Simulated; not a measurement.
# Geometry relaxation of Ta (part 2 of 2)

Continued. System: Ta (slab, 5 atoms in the cell). Method: DFT PBEsol, scalar-relativistic, plane waves, PAW, no spin polarisation; cutoff 420 eV, 9×9×1 k-mesh, Gaussian smearing of 0.1 eV. The structure derives from an entry of the Crystallography Open Database. The input holds or restrains some coordinates. It belongs to a series of runs on one base structure; here: clean slab, lower half held.

Geometry of the input (Å; fractional positions):
```
3.2805  0.0000  0.0000
0.0000  3.2805  0.0000
0.0000  0.0000  23.5610
Ta 0.5000  0.5000  0.3608
Ta 0.0000  0.0000  0.4304
Ta 0.5000  0.5000  0.5000
Ta 0.0000  0.0000  0.5696
Ta 0.5000  0.5000  0.6392
```

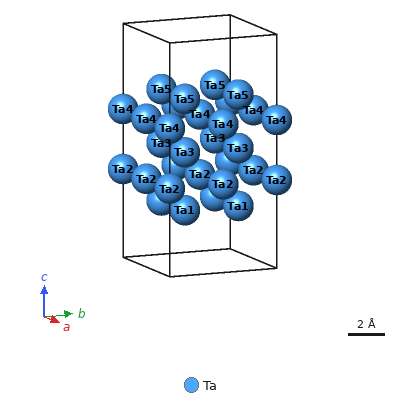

Figure 1. The geometry at step 2 of the log (spheres-only view of the 2 × 2 repeat of the cell, with the vacuum cut short, seen slightly off an axis; atoms are numbered from 1 in the order of the input).

Output, continued:
```
SCF iter   1: F=—  HF=-49028.643773 eV  |F-HF|=—  |Δ(HF+E_count)|=         —  Δρ=6.96e-3  dr2=1.25e0  ethr=1.80e-3  p=0.015 e·Å  D=1.10e-2 V/Å  ΔV_dip=-0.26 eV  dr2_dipole=1.77e-1  V_vac-E_F(+/−)=3.82/4.08 eV  ⟨swp⟩=1.1  Hψ=1954  notcnv=0  defer=14
efield: sawtooth ramp at fractional position 0.9800 (handed on by an earlier solve), width 0.0400; the density the first Hamiltonian is built on has a dipole p = 0.015 e·Å; the dipole correction subtracts the counter field D = 1.10e-2 V/Å, which shifts the + side's vacuum level by -0.26 eV against the − side's; the planar-averaged density in the ramp window peaks in size at 1.6e-6 e/Å³
preconditioner: auto → LDOS  [metal: Δε(μ)=0.060 eV  Ē_g=3.386 eV  σ=0.100 eV  W_gap=0.31  n_scr=44 (ndim 8)  ℏωp=11.7 eV  f_vac=0.555  D(μ)=5.41/eV (n_scr^D=26)  β→1.0]
SCF iter   2: F=—  HF=-49028.608941 eV  |F-HF|=—  |Δ(HF+E_count)|=   3.48e-2  Δρ=3.84e-3  dr2=3.57e-1  ethr=1.80e-3  p=0.006 e·Å  D=4.49e-3 V/Å  ΔV_dip=-0.11 eV  dr2_dipole=2.48e-3  V_vac-E_F(+/−)=4.02/4.12 eV  ⟨swp⟩=3.2  Hψ=794  notcnv=0  defer=14
SCF iter   3: F=—  HF=-49028.593003 eV  |F-HF|=—  |Δ(HF+E_count)|=   1.59e-2  Δρ=1.18e-3  dr2=3.78e-2  ethr=5.50e-4  p=0.013 e·Å  D=9.22e-3 V/Å  ΔV_dip=-0.22 eV  dr2_dipole=8.37e-3  V_vac-E_F(+/−)=3.88/4.09 eV  ⟨swp⟩=2.3  Hψ=770  notcnv=0  defer=13
SCF iter   4: F=—  HF=-49028.591275 eV  |F-HF|=—  |Δ(HF+E_count)|=   1.73e-3  Δρ=2.76e-4  dr2=1.25e-3  ethr=5.82e-5  p=0.013 e·Å  D=8.95e-3 V/Å  ΔV_dip=-0.21 eV  dr2_dipole=5.25e-5  V_vac-E_F(+/−)=3.87/4.08 eV  ⟨swp⟩=2.0  Hψ=793  notcnv=0  defer=13
SCF iter   5: F=—  HF=-49028.591175 eV  |F-HF|=—  |Δ(HF+E_count)|=   1.00e-4  Δρ=8.25e-5  dr2=1.44e-4  ethr=1.92e-6  p=0.013 e·Å  D=9.39e-3 V/Å  ΔV_dip=-0.22 eV  dr2_dipole=2.20e-5  V_vac-E_F(+/−)=3.86/4.08 eV  ⟨swp⟩=2.4  Hψ=927  notcnv=0  defer=13
iter 6 did not close the SCF: its close was put off until two iterations running show no level that it waits for move by more than its bar (scf_convergence_deferred on its scf_iter line)
SCF iter   6: F=-49028.591169 eV  HF=-49028.591171 eV  |F-HF|=2.09e-6  |Δ(HF+E_count)|=   4.13e-6  Δρ=2.59e-5  dr2=6.02e-6  ethr=9.26e-9  p=0.014 e·Å  D=9.65e-3 V/Å  ΔV_dip=-0.23 eV  dr2_dipole=4.65e-7  V_vac-E_F(+/−)=3.85/4.08 eV  ⟨swp⟩=20.4  Hψ=6381  notcnv=0
iter 7 did not close the SCF: its close was put off until two iterations running show no level that it waits for move by more than its bar (scf_convergence_deferred on its scf_iter line)
SCF iter   7: F=-49028.591171 eV  HF=-49028.591172 eV  |F-HF|=1.06e-6  |Δ(HF+E_count)|=   6.28e-7  Δρ=9.65e-6  dr2=1.60e-6  ethr=9.26e-9  p=0.014 e·Å  D=9.85e-3 V/Å  ΔV_dip=-0.23 eV  dr2_dipole=2.87e-7  V_vac-E_F(+/−)=3.85/4.08 eV  ⟨swp⟩=12.4  Hψ=5180  notcnv=0
SCF iter   8: F=-49028.591172 eV  HF=-49028.591172 eV  |F-HF|=2.08e-7  |Δ(HF+E_count)|=   1.30e-7  Δρ=3.96e-6  dr2=2.02e-7  ethr=2.46e-9  p=0.014 e·Å  D=9.98e-3 V/Å  ΔV_dip=-0.24 eV  dr2_dipole=9.59e-8  V_vac-E_F(+/−)=3.85/4.08 eV  ⟨swp⟩=10.9  Hψ=5015  notcnv=0
SCF 4 converged in 8 iterations: F = -49028.591172 eV  dr2 = 2.02e-7
relax step   4: F+E_penalty+E_count = -49028.59117165 eV  Δ(F+E_penalty+E_count) = -1.109e-2 eV  max|allowed force component| = 1.515e-1 eV/Å  Δτ_max = 0.0923 Å  (8 SCF iters, dr2 threshold 6.02e-6 eV, accepted)
SCF iter   1: F=—  HF=-49028.594014 eV  |F-HF|=—  |Δ(HF+E_count)|=         —  Δρ=1.29e-3  dr2=2.26e-2  ethr=7.68e-4  p=0.014 e·Å  D=9.98e-3 V/Å  ΔV_dip=-0.24 eV  dr2_dipole=1.27e-3  V_vac-E_F(+/−)=3.85/4.09 eV  ⟨swp⟩=2.3  Hψ=910  notcnv=0  defer=11
efield: sawtooth ramp at fractional position 0.9800 (handed on by an earlier solve), width 0.0400; the density the first Hamiltonian is built on has a dipole p = 0.014 e·Å; the dipole correction subtracts the counter field D = 9.98e-3 V/Å, which shifts the + side's vacuum level by -0.24 eV against the − side's; the planar-averaged density in the ramp window peaks in size at 1.2e-6 e/Å³
preconditioner: auto → LDOS  [metal: Δε(μ)=0.003 eV  Ē_g=3.447 eV  σ=0.100 eV  W_gap=0.02  n_scr=44 (ndim 8)  ℏωp=11.7 eV  f_vac=0.556  D(μ)=5.22/eV (n_scr^D=18)  β→1.0]
SCF iter   2: F=—  HF=-49028.593392 eV  |F-HF|=—  |Δ(HF+E_count)|=   6.21e-4  Δρ=8.40e-4  dr2=1.25e-2  ethr=3.48e-5  p=0.016 e·Å  D=1.16e-2 V/Å  ΔV_dip=-0.27 eV  dr2_dipole=1.47e-3  V_vac-E_F(+/−)=3.81/4.08 eV  ⟨swp⟩=2.0  Hψ=835  notcnv=0  defer=11
SCF iter   3: F=—  HF=-49028.592684 eV  |F-HF|=—  |Δ(HF+E_count)|=   7.08e-4  Δρ=1.95e-4  dr2=5.10e-4  ethr=1.92e-5  p=0.015 e·Å  D=1.08e-2 V/Å  ΔV_dip=-0.25 eV  dr2_dipole=3.91e-6  V_vac-E_F(+/−)=3.83/4.08 eV  ⟨swp⟩=2.0  Hψ=731  notcnv=0  defer=11
SCF iter   4: F=—  HF=-49028.592712 eV  |F-HF|=—  |Δ(HF+E_count)|=   2.86e-5  Δρ=6.04e-5  dr2=4.21e-5  ethr=7.85e-7  p=0.015 e·Å  D=1.08e-2 V/Å  ΔV_dip=-0.26 eV  dr2_dipole=8.94e-6  V_vac-E_F(+/−)=3.83/4.08 eV  ⟨swp⟩=3.0  Hψ=920  notcnv=0  defer=11
SCF iter   5: F=—  HF=-49028.592710 eV  |F-HF|=—  |Δ(HF+E_count)|=   2.14e-6  Δρ=1.81e-5  dr2=5.80e-6  ethr=6.48e-8  p=0.015 e·Å  D=1.08e-2 V/Å  ΔV_dip=-0.25 eV  dr2_dipole=8.01e-7  V_vac-E_F(+/−)=3.83/4.08 eV  ⟨swp⟩=2.0  Hψ=847  notcnv=0  defer=11
SCF iter   6: F=-49028.592710 eV  HF=-49028.592710 eV  |F-HF|=3.27e-7  |Δ(HF+E_count)|=   3.65e-7  Δρ=5.39e-6  dr2=3.74e-7  ethr=2.21e-9  p=0.015 e·Å  D=1.08e-2 V/Å  ΔV_dip=-0.25 eV  dr2_dipole=1.15e-7  V_vac-E_F(+/−)=3.83/4.08 eV  ⟨swp⟩=19.2  Hψ=5606  notcnv=0
SCF 5 converged in 6 iterations: F = -49028.592710 eV  dr2 = 3.74e-7
relax step   5: F+E_penalty+E_count = -49028.59271009 eV  Δ(F+E_penalty+E_count) = -1.538e-3 eV  max|allowed force component| = 3.027e-2 eV/Å  Δτ_max = 0.0234 Å  (6 SCF iters, dr2 threshold 1.43e-6 eV, accepted)
SCF iter   1: F=—  HF=-49028.592711 eV  |F-HF|=—  |Δ(HF+E_count)|=         —  Δρ=1.28e-4  dr2=1.14e-4  ethr=4.10e-6  p=0.015 e·Å  D=1.08e-2 V/Å  ΔV_dip=-0.25 eV  dr2_dipole=9.49e-6  V_vac-E_F(+/−)=3.83/4.09 eV  ⟨swp⟩=1.9  Hψ=874  notcnv=0
efield: sawtooth ramp at fractional position 0.9800 (handed on by an earlier solve), width 0.0400; the density the first Hamiltonian is built on has a dipole p = 0.015 e·Å; the dipole correction subtracts the counter field D = 1.08e-2 V/Å, which shifts the + side's vacuum level by -0.25 eV against the − side's; the planar-averaged density in the ramp window peaks in size at 1.1e-6 e/Å³
preconditioner: auto → LDOS  [metal: Δε(μ)=0.009 eV  Ē_g=3.440 eV  σ=0.100 eV  W_gap=0.05  n_scr=44 (ndim 8)  ℏωp=11.7 eV  f_vac=0.556  D(μ)=5.20/eV (n_scr^D=18)  β→1.0]
SCF iter   2: F=—  HF=-49028.592701 eV  |F-HF|=—  |Δ(HF+E_count)|=   1.02e-5  Δρ=8.17e-5  dr2=6.28e-5  ethr=1.76e-7  p=0.015 e·Å  D=1.08e-2 V/Å  ΔV_dip=-0.25 eV  dr2_dipole=5.32e-6  V_vac-E_F(+/−)=3.83/4.08 eV  ⟨swp⟩=2.3  Hψ=1004  notcnv=0
SCF iter   3: F=—  HF=-49028.592762 eV  |F-HF|=—  |Δ(HF+E_count)|=   6.09e-5  Δρ=1.50e-5  dr2=2.06e-6  ethr=9.67e-8  p=0.015 e·Å  D=1.08e-2 V/Å  ΔV_dip=-0.25 eV  dr2_dipole=2.82e-7  V_vac-E_F(+/−)=3.83/4.08 eV  ⟨swp⟩=2.1  Hψ=807  notcnv=0
SCF iter   4: F=-49028.592761 eV  HF=-49028.592761 eV  |F-HF|=9.55e-9  |Δ(HF+E_count)|=   1.05e-7  Δρ=3.92e-6  dr2=8.17e-8  ethr=1.54e-10  p=0.015 e·Å  D=1.08e-2 V/Å  ΔV_dip=-0.25 eV  dr2_dipole=2.30e-9  V_vac-E_F(+/−)=3.83/4.08 eV  ⟨swp⟩=14.3  Hψ=5453  notcnv=0
SCF 6 converged in 4 iterations: F = -49028.592761 eV  dr2 = 8.17e-8
relax step   6: F+E_penalty+E_count = -49028.59276142 eV  Δ(F+E_penalty+E_count) = -5.133e-5 eV  max|allowed force component| = 1.317e-3 eV/Å  Δτ_max = 0.0022 Å  (4 SCF iters, accepted)
WARN: The output density's exchange-correlation potential varies sharply where the density is thin. Do not read a vacuum level from v_tot or v_xc, or from such a field of the output density. On a cell that repeats whose density bears no net charge and no dipole along the vacuum's axis use v_es (v_loc + v_h of the components); under efield.dipole_correction with no amplitude use v_es + v_field, which holds any external_charges[].barrier, or the levels of the report's work_function block, which leave it out; under a non-zero efield.amplitude the vacuum is tilted and has no level; on a cell that repeats and bears such a dipole with no correction it is tilted too, and efield.dipole_correction with no amplitude gives each side of its ramp a level where efield: is served; in a cell that repeats whose density bears a net charge (total_charge, or a fill off its count) it is curved and has none; of a slab under crystal.periodic whose density bears no net charge use v_es, which has a level on each side, short of where the two are joined; of another it falls or rises all the way out and has none; of a slab beside external_charges read slab_vacuum_level instead, which it has where they leave it neutral. The grid or the basis barely resolves most such structure, and the values can differ between equally converged runs; as a rule a tighter scf.convergence.dr2_threshold does not remove it. Where the density itself ripples (under the LDA too) a higher basis.ecutwfc lessens it. The files hold the spikes' plane waves up to the density's cutoff. Files: v_tot_of_output_density and the like, and their columns of v_z.tsv (output.write_potential); v_xc_of_output_density and the like, and their columns of v_comp_z.tsv (output.write_potential_components). Measured: with its Gaussian average of σ = 0.25 Å subtracted twice, the exchange-correlation potential is over 0.1 eV at 96 of the grid points where the equally averaged density (valence and model cores) is under 1e-3 e/Å³, and 0.278 eV at the most among them, at an averaged density of 3.0e-8 e/Å³. The input density's (outcome.potential() and, of a run that writes arrays, v_tot and v_xc) is over 0.1 eV, so measured, at 205 points of its own thin density, 0.463 eV at the most. See output.write_potential in the manual, Limitations
SCF converged after 4 iterations
Free energy (F): -49028.592761 eV
Harris-Foulkes:  -49028.592761 eV  (|F-HF|=9.55e-9)
Internal energy: -49028.566803 eV  (E = F + TS)
E sigma→0 (E₀):  -49028.579782 eV
Entropy (-TS):   -0.025958 eV (-5.192 meV/atom)
Fermi energy:    4.264526 eV
Dipole field:    D = 0.010836 V/Å  (p = 0.015184 e·Å, saw-weighted, corrected)
Work function:   Φ+ = 3.8286 eV   Φ− = 4.0839 eV
Levels:          The Fermi level and band energies are counted from a zero that moves with the ramp; work functions are not
--- Per-component energies (eV) ---
  E_band       = -1472.758101
  E_kinetic    = 1824.235223
  E_local      = -63709.245226  (includes V_loc(G=0)·N_el)
  E_nonlocal   = 88.712933
  E_hartree    = 30955.346063
  E_xc         = -1079.824816
  E_vxc        = -1012.362784  (∫ρ·V_xc dr)
  E_paw        = -41362.200783  (= ΣΔE_a)
  E_vpaw       = -574.752162  (= ΣTr[D̂ρ^β])
  E_aug_tail   = 0.000719  (compensation charges beyond the density's cutoff)
  E_efield     = 0.000082  (sawtooth field / dipole correction)
  E_vefield    = 0.022334  (∫n·V_field dr)
  E_ewald      = 24253.340769
  E_core_change = 1.068232  (= ΣΔE_core)
  E_smearing   = -0.025958  (= −TS)
  E_closure    = 0.000000  (closes the sum)
  Σ components = -49028.592761   (vs F -49028.592761, Δ=0.00e0)
--- Forces (eV/Å), atoms counted from 1 ---
  atom   1  Ta     0.00000000     0.00000000     1.48442461
  atom   2  Ta     0.00000000     0.00000000    -1.48210718
  atom   3  Ta     0.00000000     0.00000000    -0.00131656
  atom   4  Ta     0.00000000     0.00000000    -0.00080274
  atom   5  Ta     0.00000000     0.00000000    -0.00025123
  max |Σ_I F_I| component: 5.31e-5 eV/Å
--- Band table (eV; the first three rows and the last of 15) ---
  k-point 0: bands = ["-63.8757", "-63.5464", "-62.9326", "-62.8255", "-62.6026", "-30.4402", "-30.2750", "-30.2750", "-30.2226", "-30.0749", "-30.0749", "-29.7088", "-29.5374", "-29.5374", "-29.3836", "-29.1587", "-29.1587", "-29.0050", "-28.8718", "-28.8718", "-3.3658", "-1.8726", "0.0858", "0.2454", "0.5576", "1.1232", "1.2204", "2.9374", "4.1130", "4.3010", "4.6917", "4.6917", "4.7341", "4.9402", "4.9402", "5.3439", "5.3856", "5.3856", "5.5426"]
  k-point 1: bands = ["-63.8744", "-63.5444", "-62.9282", "-62.8272", "-62.6039", "-30.4443", "-30.3078", "-30.2673", "-30.2425", "-30.1073", "-30.0578", "-29.6917", "-29.6117", "-29.5247", "-29.3205", "-29.2021", "-29.1668", "-28.9736", "-28.8927", "-28.8917", "-3.0996", "-1.6636", "0.1798", "0.4224", "0.7312", "1.1122", "1.4575", "2.9183", "3.9237", "4.1373", "4.2158", "4.3934", "4.5600", "4.8823", "4.9816", "5.0741", "5.3517", "6.1672", "6.2021"]
  k-point 2: bands = ["-63.8712", "-63.5391", "-62.9159", "-62.8325", "-62.6073", "-30.4578", "-30.3861", "-30.2941", "-30.2475", "-30.1799", "-30.0125", "-29.7086", "-29.6807", "-29.4867", "-29.2731", "-29.2357", "-29.1893", "-28.9588", "-28.9511", "-28.9069", "-2.3527", "-1.1249", "0.2770", "0.7419", "0.9725", "1.2783", "2.2334", "3.1557", "3.4438", "3.5673", "3.7248", "4.0159", "4.3962", "4.6484", "4.7355", "5.3733", "5.7611", "6.1225", "6.4667"]
  k-point 14: bands = ["-63.8573", "-63.5207", "-62.8683", "-62.8496", "-62.6057", "-30.5097", "-30.5093", "-30.3803", "-30.3799", "-30.3627", "-30.1419", "-29.8159", "-29.7971", "-29.4557", "-29.4194", "-29.2805", "-29.2706", "-29.1763", "-28.9257", "-28.9110", "0.1490", "0.2997", "1.6335", "1.6485", "2.3326", "2.3860", "2.5676", "2.6463", "2.8864", "3.0692", "3.0831", "3.9201", "4.0968", "5.9191", "6.0463", "6.2914", "6.3030", "6.7443", "6.9344"]
--- Relaxed structure (6 steps of the walk, 6 accepted, 0 SCFs on fresh bases) ---
  F+E_penalty+E_count = -49028.59276142 eV   max|allowed force component| = 1.317e-3 eV/Å
  atoms:
    - { symbol: Ta, position: [0.5, 0.5, 0.3607650742] }
    - { symbol: Ta, position: [0.0, 0.0, 0.4303825371] }
    - { symbol: Ta, position: [0.5, 0.5, 0.5002854917492631] }
    - { symbol: Ta, position: [2.0731289863512144e-34, 0.0, 0.5710155433271247] }
    - { symbol: Ta, position: [0.5, 0.5, 0.6308719046755177] }
```

Trajectory as extended XYZ (Å, eV, eV/Å), 6 frames, from step=1 to step=6:
```
5
Lattice="3.2805 0.0000 0.0000 0.0000 3.2805 0.0000 0.0000 0.0000 23.5610" Properties=species:S:1:pos:R:3:forces:R:3 step=1 energy=-49028.41038
Ta    1.6403    1.6403    8.5000    0.0000   0.0000   1.4867
Ta    0.0000    0.0000   10.1403    0.0000   0.0000  -1.4897
Ta    1.6403    1.6403   11.7805    0.0000   0.0000   0.0000
Ta    0.0000    0.0000   13.4208    0.0000   0.0000   1.4897
Ta    1.6403    1.6403   15.0610    0.0000   0.0000  -1.4867
5
Lattice="3.2805 0.0000 0.0000 0.0000 3.2805 0.0000 0.0000 0.0000 23.5610" Properties=species:S:1:pos:R:3:forces:R:3 step=2 energy=-49028.50164
Ta    1.6403    1.6403    8.5000    0.0000   0.0000   1.5183
Ta    0.0000    0.0000   10.1403    0.0000   0.0000  -1.1334
Ta    1.6403    1.6403   11.8078    0.0000   0.0000   0.2332
Ta    0.0000    0.0000   13.5717    0.0000   0.0000  -1.6284
Ta    1.6403    1.6403   14.8646    0.0000   0.0000   1.0076
5
Lattice="3.2805 0.0000 0.0000 0.0000 3.2805 0.0000 0.0000 0.0000 23.5610" Properties=species:S:1:pos:R:3:forces:R:3 step=3 energy=-49028.58008
Ta    1.6403    1.6403    8.5000    0.0000   0.0000   1.4454
Ta    0.0000    0.0000   10.1403    0.0000   0.0000  -1.7814
Ta    1.6403    1.6403   11.7561    0.0000   0.0000  -0.0675
Ta    0.0000    0.0000   13.3850    0.0000   0.0000   0.3104
Ta    1.6403    1.6403   14.7966    0.0000   0.0000   0.0905
5
Lattice="3.2805 0.0000 0.0000 0.0000 3.2805 0.0000 0.0000 0.0000 23.5610" Properties=species:S:1:pos:R:3:forces:R:3 step=4 energy=-49028.59117
Ta    1.6403    1.6403    8.5000    0.0000   0.0000   1.4907
Ta    0.0000    0.0000   10.1403    0.0000   0.0000  -1.4475
Ta    1.6403    1.6403   11.7899    0.0000   0.0000   0.0369
Ta    0.0000    0.0000   13.4616    0.0000   0.0000   0.0712
Ta    1.6403    1.6403   14.8888    0.0000   0.0000  -0.1515
5
Lattice="3.2805 0.0000 0.0000 0.0000 3.2805 0.0000 0.0000 0.0000 23.5610" Properties=species:S:1:pos:R:3:forces:R:3 step=5 energy=-49028.59271
Ta    1.6403    1.6403    8.5000    0.0000   0.0000   1.4855
Ta    0.0000    0.0000   10.1403    0.0000   0.0000  -1.4696
Ta    1.6403    1.6403   11.7894    0.0000   0.0000  -0.0303
Ta    0.0000    0.0000   13.4532    0.0000   0.0000   0.0277
Ta    1.6403    1.6403   14.8655    0.0000   0.0000  -0.0127
5
Lattice="3.2805 0.0000 0.0000 0.0000 3.2805 0.0000 0.0000 0.0000 23.5610" Properties=species:S:1:pos:R:3:forces:R:3 step=6 energy=-49028.59276
Ta    1.6403    1.6403    8.5000    0.0000   0.0000   1.4844
Ta    0.0000    0.0000   10.1403    0.0000   0.0000  -1.4821
Ta    1.6403    1.6403   11.7872    0.0000   0.0000  -0.0013
Ta    0.0000    0.0000   13.4537    0.0000   0.0000  -0.0008
Ta    1.6403    1.6403   14.8640    0.0000   0.0000  -0.0003
```

Key numbers:

- outcome: converged under the restraints of the input
- electrons treated: 65
- free energy: −49028.5928 eV
- work function, top face: 3.83 eV
- work function, bottom face: 4.08 eV
- Fermi energy: 4.265 eV
- gap on the k-point mesh: none (metallic)
- final volume: 253.56 Å³
- work function (upper face): 3.83 eV
- largest force (length of the vector) at the end, held atoms and coordinates included: 1.484 eV/Å
- hardware: 1 thread of Intel Xeon @ 2.90GHz (Ice Lake), 64 GiB of memory available, shared host
- wall time: 72 s
- peak memory: 0.53 GiB

Remarks:

The program warns: the exchange-correlation potential is rough where the density is thin. Spin–orbit coupling is left out, which matters for Ta.
